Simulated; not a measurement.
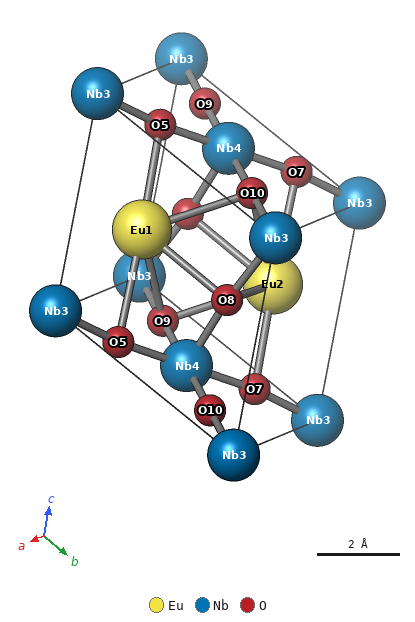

Fig. 1: The input geometry (ball-and-stick view of the cell of the calculation, seen slightly off an axis; atoms are numbered from 1 in the order of the input). An atom can appear more than once, as a periodic image.

**EuNbO3: geometry relaxation (part 1 of 3)**

EuNbO3 (I4/mcm, 10 atoms in the cell), computed with DFT PBE+U, scalar-relativistic, plane waves, PAW, Ueff = 3 eV on Eu f, spin-polarised.

The structure derives from an entry of the Crystallography Open Database. Figures and captions count atoms from 1; the log counts them from 0 in places.

### What the program printed
```
Eu: projections on atomic orbitals take those of the free atom [Kr 4d10] 4f7 5s2 5p6 5d0 6s2, of charge +0.00 (hamiltonian.pseudopotentials.projection_atoms); the dataset's partial waves leave at most 1.0e-3 of an orbital's norm unspanned inside its sphere
Nb: projections on atomic orbitals take those of the free atom [Ar 3d10] 4s2 4p6 4d4 5s1, of charge +0.00 (hamiltonian.pseudopotentials.projection_atoms); the dataset's partial waves leave at most 4.9e-6 of an orbital's norm unspanned inside its sphere
O: projections on atomic orbitals take those of the free atom [He] 2s2 2p4, of charge +0.00 (hamiltonian.pseudopotentials.projection_atoms); the dataset's partial waves leave at most 1.9e-8 of an orbital's norm unspanned inside its sphere
Engine: dft, aarch64-unknown-linux-gnu
Pseudopotentials: kind: paw
Pseudopotential: Eu, paw, valence charge 17, recommended cutoff 420 eV (normal), Eu.paw
Pseudopotential: Nb, paw, valence charge 13, recommended cutoff 420 eV (normal), Nb.paw
Pseudopotential: O, paw, valence charge 6, recommended cutoff 420 eV (normal), O.paw
Functional definition: PBE
  parameter kappa = 0.804
  parameter beta = 0.06672455060314922
  exchange = pbe_x(kappa = kappa, mu = beta*pi^2/3)
  correlation = pbe_c(beta = beta)
Crystal: 10 atoms, lattice volume = 131.496 Å³
Basis set: ecut = 420 eV, 2637 PW (Γ), exchange–correlation on 80×80×80 points (8 copies of the dense FFT grid, shifted against one another)
Bands: 67, of which v1, the nominal top of the filled ones, is band 48 counted from 1 (47 counted from 0)
Symmetry: 16 space group operations
Space group: I4/mcm (ITA 140), of the structure as read, at distance tolerance 5.1e-5 Å
Magnetic group: BNS 140.541 (UNI 1201), of the structure as read, at distance tolerance 5.1e-5 Å
k-points: 59 of 512
Non-local potential: Eu, projectors of the file, l = 0: 3, l = 1: 2, l = 2: 2, l = 3: 3
Non-local potential: Nb, projectors of the file, l = 0: 3, l = 1: 2, l = 2: 2, l = 3: 1
Non-local potential: O, projectors of the file, l = 0: 2, l = 1: 2, l = 2: 1
PAW form: soft (Blöchl's): semilocal exchange-correlation on the pseudo side does not see the compensation charge
PAW one-centre angular grid: Eu, 590 points (default); XC on 64 Gauss nodes
PAW one-centre angular grid: Nb, 590 points (default); XC on 64 Gauss nodes
PAW one-centre angular grid: O, 110 points (default); XC on 64 Gauss nodes
Initial density: superposition of atomic densities (chi_scale 0.1, normalization cell, long waves kept (reshape's long-wave potential 0.01 eV rms))
Starting moments: Σ|m| = 15.02 μB on 2 of 10 sites
Initial wavefunctions: pseudopotential atomic-orbital guess
Functional: x = pbe(κ = 0.804, μ = 0.2195149727645171), c = pbe(β = 0.06672455060314922)
SCF iter   1: F=—  HF=-30051.716050 eV  |F-HF|=—  |Δ(HF+E_count)|=         —  Δρ=2.35e-1 (↑2.35e-1 ↓1.88e-1)  dr2=9.62e0  dr2_m=5.22e1  M=14.033 μB ∫|m|=14.415 μB  β_m=1.00  ethr=3.10e-3  ⟨swp⟩=5.6  Hψ=27340  notcnv=0  defer=5
preconditioner: auto → Kerker (q_TF=auto, 2.589 Å⁻¹)  [metal: Δε(μ)=0.008 eV  Ē_g=12.959 eV  σ=0.050 eV  W_gap=0.09  n_scr=50 (ndim 8)  ℏωp=28.2 eV  f_vac=0.000  D(μ)=1.73/eV (n_scr^D=8)]
spin=Collinear: Kerker preconditioning applied to the charge; magnetization (m = ρ↑ − ρ↓) channel mixes plain (no charge-response kernel on spin).
SCF iter   2: F=—  HF=-30039.099349 eV  |F-HF|=—  |Δ(HF+E_count)|=    1.26e1  Δρ=4.34e-2 (↑4.34e-2 ↓2.70e-2)  dr2=3.22e0  dr2_m=8.33e-1  M=13.960 μB ∫|m|=14.183 μB  β_m=1.00  ethr=3.10e-3  ⟨swp⟩=3.1  Hψ=19589  notcnv=0  defer=892
SCF iter   3: F=—  HF=-30043.508784 eV  |F-HF|=—  |Δ(HF+E_count)|=    4.41e0  Δρ=1.52e-2 (↑1.52e-2 ↓1.37e-2)  dr2=1.02e0  dr2_m=1.67e-2  M=13.940 μB ∫|m|=14.128 μB  β_m=1.00  ethr=3.10e-3  ⟨swp⟩=3.6  Hψ=16640  notcnv=0  defer=921
SCF iter   4: F=—  HF=-30048.882751 eV  |F-HF|=—  |Δ(HF+E_count)|=    5.37e0  Δρ=5.99e-3 (↑4.27e-3 ↓5.99e-3)  dr2=1.03e-1  dr2_m=5.14e-3  M=13.996 μB ∫|m|=14.178 μB  β_m=1.00  ethr=1.06e-3  ⟨swp⟩=3.5  Hψ=16200  notcnv=0  defer=932
SCF iter   5: F=—  HF=-30052.178686 eV  |F-HF|=—  |Δ(HF+E_count)|=    3.30e0  Δρ=4.47e-3 (↑2.94e-3 ↓4.47e-3)  dr2=4.21e-2  dr2_m=3.41e-3  M=14.000 μB ∫|m|=14.174 μB  β_m=1.00  ethr=1.07e-4  ⟨swp⟩=3.1  Hψ=15260  notcnv=0  defer=918
SCF iter   6: F=—  HF=-30053.543601 eV  |F-HF|=—  |Δ(HF+E_count)|=    1.36e0  Δρ=4.73e-3 (↑4.73e-3 ↓1.61e-3)  dr2=1.50e-2  dr2_m=1.02e-2  M=13.982 μB ∫|m|=14.154 μB  β_m=0.30  ethr=4.39e-5  ⟨swp⟩=3.5  Hψ=14966  notcnv=0  defer=912
SCF iter   7: F=—  HF=-30054.206302 eV  |F-HF|=—  |Δ(HF+E_count)|=   6.63e-1  Δρ=2.28e-3 (↑2.28e-3 ↓1.99e-3)  dr2=2.18e-3  dr2_m=4.65e-3  M=13.993 μB ∫|m|=14.164 μB  β_m=0.30  ethr=1.56e-5  ⟨swp⟩=2.4  Hψ=14996  notcnv=0  defer=924
SCF iter   8: F=—  HF=-30054.526326 eV  |F-HF|=—  |Δ(HF+E_count)|=   3.20e-1  Δρ=1.77e-3 (↑1.77e-3 ↓1.71e-3)  dr2=6.31e-4  dr2_m=3.45e-3  M=13.995 μB ∫|m|=14.164 μB  β_m=0.30  ethr=2.27e-6  ⟨swp⟩=2.5  Hψ=13906  notcnv=0  defer=920
Mixer restart at iter 8: flushing history
spin-set hold released at iteration 8 (site moments contracting): the magnetisation degrees of freedom join the quasi-Newton model from the next iteration; the mixer history was flushed
SCF iter   9: F=—  HF=-30054.668888 eV  |F-HF|=—  |Δ(HF+E_count)|=   1.43e-1  Δρ=1.58e-3 (↑1.51e-3 ↓1.58e-3)  dr2=3.73e-4  dr2_m=2.75e-3  M=13.996 μB ∫|m|=14.164 μB  β_m=0.64  ethr=6.57e-7  ⟨swp⟩=2.2  Hψ=13424  notcnv=0  defer=920
SCF iter  10: F=—  HF=-30054.811768 eV  |F-HF|=—  |Δ(HF+E_count)|=   1.43e-1  Δρ=8.90e-4 (↑8.90e-4 ↓4.67e-4)  dr2=2.62e-4  dr2_m=5.43e-4  M=13.996 μB ∫|m|=14.162 μB  β_m=0.79  ethr=3.89e-7  ⟨swp⟩=3.2  Hψ=18263  notcnv=0  defer=920
SCF iter  11: F=—  HF=-30054.811980 eV  |F-HF|=—  |Δ(HF+E_count)|=   2.12e-4  Δρ=2.43e-4 (↑2.43e-4 ↓1.70e-4)  dr2=1.34e-4  dr2_m=9.10e-6  M=13.998 μB ∫|m|=14.165 μB  β_m=0.68  ethr=2.73e-7  ⟨swp⟩=2.3  Hψ=13436  notcnv=0  defer=918
SCF iter  12: F=—  HF=-30054.811906 eV  |F-HF|=—  |Δ(HF+E_count)|=   7.37e-5  Δρ=6.32e-5 (↑4.21e-5 ↓6.32e-5)  dr2=5.58e-6  dr2_m=2.42e-6  M=13.997 μB ∫|m|=14.164 μB  β_m=0.80  ethr=1.40e-7  ⟨swp⟩=2.0  Hψ=11478  notcnv=0  defer=918
SCF iter  13: F=—  HF=-30054.811912 eV  |F-HF|=—  |Δ(HF+E_count)|=   5.41e-6  Δρ=2.21e-5 (↑1.46e-5 ↓2.21e-5)  dr2=1.65e-6  dr2_m=1.38e-7  M=13.997 μB ∫|m|=14.164 μB  β_m=0.90  ethr=5.82e-9  ⟨swp⟩=2.1  Hψ=12111  notcnv=0  defer=918
SCF iter  14: F=—  HF=-30054.811913 eV  |F-HF|=—  |Δ(HF+E_count)|=   1.23e-6  Δρ=9.33e-6 (↑9.33e-6 ↓8.42e-6)  dr2=3.30e-7  dr2_m=1.32e-8  M=13.997 μB ∫|m|=14.164 μB  β_m=0.77  ethr=1.72e-9  ⟨swp⟩=2.1  Hψ=11115  notcnv=0  defer=918
iter 15 did not close the SCF: its close was put off until two iterations running show no level that it waits for move by more than its bar (scf_convergence_deferred on its scf_iter line)
SCF iter  15: F=-30054.811913 eV  HF=-30054.811913 eV  |F-HF|=6.73e-9  |Δ(HF+E_count)|=   8.56e-9  Δρ=2.23e-6 (↑2.23e-6 ↓1.70e-6)  dr2=2.13e-8  dr2_m=9.07e-10  M=13.997 μB ∫|m|=14.164 μB  β_m=0.89  ethr=1.04e-10  ⟨swp⟩=14.1  Hψ=39254  notcnv=0
iter 16 did not close the SCF: its close was put off until two iterations running show no level that it waits for move by more than its bar (scf_convergence_deferred on its scf_iter line)
SCF iter  16: F=-30054.811913 eV  HF=-30054.811913 eV  |F-HF|=5.28e-10  |Δ(HF+E_count)|=   1.23e-8  Δρ=8.34e-7 (↑6.24e-7 ↓8.34e-7)  dr2=4.41e-9  dr2_m=1.30e-10  M=13.997 μB ∫|m|=14.164 μB  β_m=0.94  ethr=2.22e-11  ⟨swp⟩=2.0  Hψ=21536  notcnv=0
SCF iter  17: F=-30054.811913 eV  HF=-30054.811913 eV  |F-HF|=3.64e-11  |Δ(HF+E_count)|=  7.02e-10  Δρ=2.05e-7 (↑2.05e-7 ↓1.75e-7)  dr2=3.29e-10  dr2_m=6.17e-12  M=13.997 μB ∫|m|=14.164 μB  ethr=4.60e-12  ⟨swp⟩=1.4  Hψ=19504  notcnv=0
SCF 1 converged in 17 iterations: F = -30054.811913 eV  dr2 = 3.29e-10
  greatest PAW one-centre occupation: 1.000 electrons in one spin orbital (limit 2), on the Eu atom at site 1 (counted from 0), in its partial waves of l = 0
relax step   1: F+E_penalty+E_count = -30054.81191303 eV  Δ(F+E_penalty+E_count) = +0.000e0 eV  max|allowed force component| = 5.151e-2 eV/Å  Δτ_max = 0.0000 Å  P = +2.933 GPa  Ω = 131.496 Å³  (17 SCF iters, dr2 threshold 1.00e-7 eV, accepted)
Crystal: 10 atoms, lattice volume = 134.072 Å³
Basis set: ecut = 420 eV, 2685 PW (Γ), exchange–correlation on 80×80×80 points (8 copies of the dense FFT grid, shifted against one another)
Initial density: handed on by an earlier stage of this run
Starting moments: Σ|m| = 15.02 μB on 2 of 10 sites; this step starts from the density that it was given
Initial wavefunctions: those handed on with the density
iter 1 solved again at ethr=7.87e-6 eV; its pass at ethr=3.10e-3 eV (dr2=7.56e-3 eV) is discarded
SCF iter   1: F=—  HF=-30054.819961 eV  |F-HF|=—  |Δ(HF+E_count)|=         —  Δρ=3.09e-3 (↑3.09e-3 ↓2.71e-3)  dr2=7.40e-3  dr2_m=8.18e-3  M=13.995 μB ∫|m|=14.157 μB  β_m=0.30  ethr=7.87e-6  ⟨swp⟩=2.4  Hψ=43883  notcnv=0  defer=2
preconditioner: auto → Kerker (q_TF=auto, 2.581 Å⁻¹)  [metal: Δε(μ)=0.034 eV  Ē_g=12.880 eV  σ=0.050 eV  W_gap=0.36  n_scr=50 (ndim 8)  ℏωp=28.0 eV  f_vac=0.004  D(μ)=2.36/eV (n_scr^D=14)]
spin=Collinear: Kerker preconditioning applied to the charge; magnetization (m = ρ↑ − ρ↓) channel mixes plain (no charge-response kernel on spin).
SCF iter   2: F=—  HF=-30054.820903 eV  |F-HF|=—  |Δ(HF+E_count)|=   9.42e-4  Δρ=2.16e-3 (↑2.16e-3 ↓1.88e-3)  dr2=2.67e-3  dr2_m=4.33e-3  M=13.997 μB ∫|m|=14.160 μB  β_m=0.58  ethr=7.71e-6  ⟨swp⟩=2.0  Hψ=10315  notcnv=0  defer=2
SCF iter   3: F=—  HF=-30054.822921 eV  |F-HF|=—  |Δ(HF+E_count)|=   2.02e-3  Δρ=4.66e-4 (↑4.66e-4 ↓4.37e-4)  dr2=3.35e-4  dr2_m=1.78e-4  M=14.000 μB ∫|m|=14.166 μB  β_m=0.62  ethr=2.78e-6  ⟨swp⟩=2.1  Hψ=13601  notcnv=0  defer=2
SCF iter   4: F=—  HF=-30054.823024 eV  |F-HF|=—  |Δ(HF+E_count)|=   1.03e-4  Δρ=8.60e-5 (↑8.60e-5 ↓8.19e-5)  dr2=3.78e-5  dr2_m=9.00e-7  M=14.001 μB ∫|m|=14.168 μB  β_m=0.81  ethr=3.49e-7  ⟨swp⟩=2.0  Hψ=12042  notcnv=0  defer=2
SCF iter   5: F=—  HF=-30054.823041 eV  |F-HF|=—  |Δ(HF+E_count)|=   1.70e-5  Δρ=2.45e-5 (↑2.45e-5 ↓2.19e-5)  dr2=3.82e-6  dr2_m=1.73e-7  M=14.002 μB ∫|m|=14.170 μB  β_m=0.90  ethr=3.94e-8  ⟨swp⟩=2.6  Hψ=13197  notcnv=0  defer=2
SCF iter   6: F=—  HF=-30054.823043 eV  |F-HF|=—  |Δ(HF+E_count)|=   2.39e-6  Δρ=3.47e-5 (↑3.47e-5 ↓8.57e-6)  dr2=1.63e-6  dr2_m=3.13e-7  M=14.002 μB ∫|m|=14.170 μB  β_m=0.70  ethr=1.04e-9  ⟨swp⟩=10.0  Hψ=41731  notcnv=0
iter 7 did not close the SCF: its close was put off until two iterations running show no level that it waits for move by more than its bar (scf_convergence_deferred on its scf_iter line)
SCF iter   7: F=-30054.823043 eV  HF=-30054.823043 eV  |F-HF|=2.44e-8  |Δ(HF+E_count)|=   5.27e-7  Δρ=5.40e-6 (↑4.22e-6 ↓5.40e-6)  dr2=1.34e-7  dr2_m=3.70e-9  M=14.002 μB ∫|m|=14.170 μB  β_m=0.85  ethr=1.04e-9  ⟨swp⟩=5.8  Hψ=30803  notcnv=0
SCF iter   8: F=-30054.823043 eV  HF=-30054.823043 eV  |F-HF|=1.18e-9  |Δ(HF+E_count)|=   5.35e-8  Δρ=1.75e-6 (↑1.74e-6 ↓1.75e-6)  dr2=1.83e-8  dr2_m=1.26e-10  M=14.002 μB ∫|m|=14.170 μB  ethr=1.39e-10  ⟨swp⟩=2.0  Hψ=22993  notcnv=0
SCF 2 converged in 8 iterations: F = -30054.823043 eV  dr2 = 1.83e-8
[... from here on the iterations of each SCF are left out, up to the last one ...]
relax step   2: F+E_penalty+E_count = -30054.82304279 eV  Δ(F+E_penalty+E_count) = -1.113e-2 eV  max|allowed force component| = 4.213e-2 eV/Å  Δτ_max = 0.0130 Å  P = -0.751 GPa  Ω = 134.072 Å³  energy of the carried Pulay correction = -9.428e-3 eV  (8 SCF iters, dr2 threshold 1.00e-6 eV, accepted)
Crystal: 10 atoms, lattice volume = 133.616 Å³
Basis set: ecut = 420 eV, 2653 PW (Γ), exchange–correlation on 80×80×80 points (8 copies of the dense FFT grid, shifted against one another)
preconditioner: auto → Kerker (q_TF=auto, 2.582 Å⁻¹)  [metal: Δε(μ)=0.028 eV  Ē_g=12.910 eV  σ=0.050 eV  W_gap=0.30  n_scr=50 (ndim 8)  ℏωp=28.0 eV  f_vac=0.003  D(μ)=2.29/eV (n_scr^D=14)]
spin=Collinear: Kerker preconditioning applied to the charge; magnetization (m = ρ↑ − ρ↓) channel mixes plain (no charge-response kernel on spin).
SCF 3 converged in 6 iterations: F = -30054.832362 eV  dr2 = 7.88e-7
relax step   3: F+E_penalty+E_count = -30054.83236188 eV  Δ(F+E_penalty+E_count) = -9.319e-3 eV  max|allowed force component| = 4.534e-2 eV/Å  Δτ_max = 0.0250 Å  P = -0.248 GPa  Ω = 133.616 Å³  energy of the carried Pulay correction = -7.772e-3 eV  (6 SCF iters, dr2 threshold 1.00e-6 eV, accepted)
Crystal: 10 atoms, lattice volume = 132.026 Å³
preconditioner: auto → Kerker (q_TF=auto, 2.587 Å⁻¹)  [metal: Δε(μ)=0.004 eV  Ē_g=12.954 eV  σ=0.050 eV  W_gap=0.04  n_scr=50 (ndim 8)  ℏωp=28.2 eV  f_vac=0.001  D(μ)=2.60/eV (n_scr^D=14)]
spin=Collinear: Kerker preconditioning applied to the charge; magnetization (m = ρ↑ − ρ↓) channel mixes plain (no charge-response kernel on spin).
SCF 4 converged in 12 iterations: F = -30054.841794 eV  dr2 = 8.43e-10
relax step   4: F+E_penalty+E_count = -30054.84179420 eV  Δ(F+E_penalty+E_count) = -9.432e-3 eV  max|allowed force component| = 9.097e-2 eV/Å  Δτ_max = 0.1955 Å  P = +0.523 GPa  Ω = 132.026 Å³  energy of the carried Pulay correction = -1.954e-3 eV  (12 SCF iters, dr2 threshold 1.58e-7 eV, accepted)
Crystal: 10 atoms, lattice volume = 132.840 Å³
preconditioner: auto → Kerker (q_TF=auto, 2.585 Å⁻¹)  [metal: Δε(μ)=0.009 eV  Ē_g=12.916 eV  σ=0.050 eV  W_gap=0.11  n_scr=50 (ndim 8)  ℏωp=28.1 eV  f_vac=0.003  D(μ)=2.70/eV (n_scr^D=14)]
spin=Collinear: Kerker preconditioning applied to the charge; magnetization (m = ρ↑ − ρ↓) channel mixes plain (no charge-response kernel on spin).
SCF 5 converged in 10 iterations: F = -30054.856992 eV  dr2 = 6.61e-9
relax step   5: F+E_penalty+E_count = -30054.85699245 eV  Δ(F+E_penalty+E_count) = -1.520e-2 eV  max|allowed force component| = 5.051e-3 eV/Å  Δτ_max = 0.0688 Å  P = -0.027 GPa  Ω = 132.840 Å³  energy of the carried Pulay correction = -4.941e-3 eV  (10 SCF iters, dr2 threshold 1.00e-6 eV, accepted)
Crystal: 10 atoms, lattice volume = 132.843 Å³
preconditioner: auto → Kerker (q_TF=auto, 2.585 Å⁻¹)  [metal: Δε(μ)=0.014 eV  Ē_g=12.920 eV  σ=0.050 eV  W_gap=0.16  n_scr=50 (ndim 8)  ℏωp=28.1 eV  f_vac=0.003  D(μ)=2.60/eV (n_scr^D=14)]
spin=Collinear: Kerker preconditioning applied to the charge; magnetization (m = ρ↑ − ρ↓) channel mixes plain (no charge-response kernel on spin).
SCF 6 converged in 8 iterations: F = -30054.857052 eV  dr2 = 1.55e-9
```

The PBE+U cell relaxation behind this (10 atoms in its input) took 2 min of wall time on 8 threads of Arm Neoverse V1, with a peak memory of 1.6 GiB. Launch command: `dft run input.yaml --threads 8 --pin off --max-ram 14336MiB --backend cpu --events-out ev --progress --plain --runs-dir out`. The host was shared, so the time is rough. The program was a development build.
